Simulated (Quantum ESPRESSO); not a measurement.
## Electronic structure of CoSi in real space

```xyz
4
Lattice="-2.7813 0.0000 0.0000 0.0000 2.7813 2.7813 0.0000 2.7813 -2.7813" Properties=species:S:1:pos:R:3 pbc="T T T"
Co   -2.7712    4.1637    0.0361
Co   -0.0101    1.3989   -0.0361
Si   -1.3895    2.7628   -1.3616
Si   -1.3918    2.7999    1.3616
```

Space group P-1; a cell that goes back to a database of computed crystals (as listed there, or changed since), not necessarily the ambient phase; not relaxed (largest force 0.5 eV/Å); spin-polarised.

Level of theory: Quantum ESPRESSO 7.5, Kohn-Sham DFT of a periodic cell, PBE, SSSP 1.3 efficiency PBE.

The density is the valence pseudo-density of a pseudopotential calculation; it isn't the true density close to the nuclei.

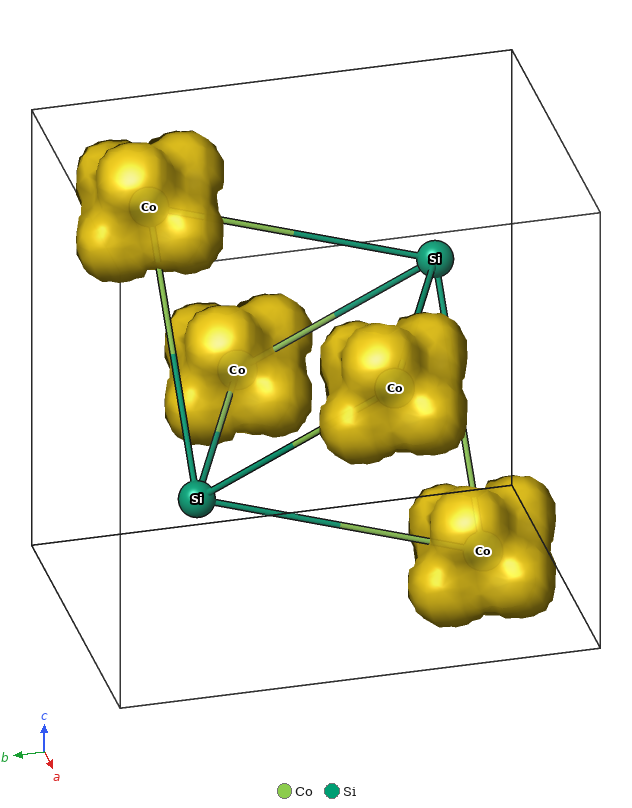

Figure 1. Isosurfaces of the magnetisation density (up minus down) at +0.15 (yellow) and −0.15 e/Å³ (cyan), seen at an oblique angle. Sticks mark near contacts.

Which atoms carry the moments, and with what signs?

Answer. The largest spin moments sit on Co: +0.6 μB (×2) in one cell of 4 atoms: parallel moments (a ferromagnetic arrangement) in this solution. The cell of the calculation (4 atoms) carries 1.1 μB of net spin moment. Only one sign reaches the isovalue.

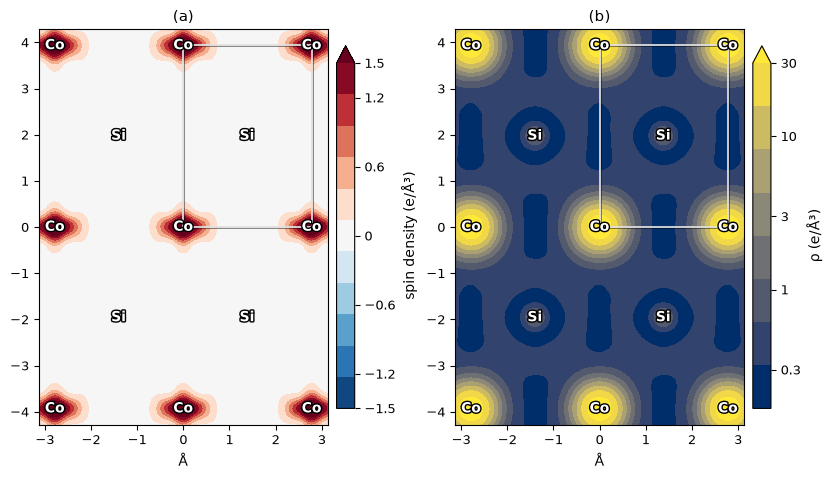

Figure 2. (a) spin density; (b) valence electron density on the (001) plane of the conventional cell.

Interpret the plot.

Answer. The section cuts through Co and Si sites. Co–Si (2.40 Å): ρ at the midpoint is about 0.41 e/Å³. Between the atoms the lowest density in this plane is 0.27 e/Å³.

The PBE single point behind this (4 atoms in its input) needed 6.6 min (wall time) on one thread of Intel Xeon 6975P-C (Granite Rapids). The host was shared with other jobs.
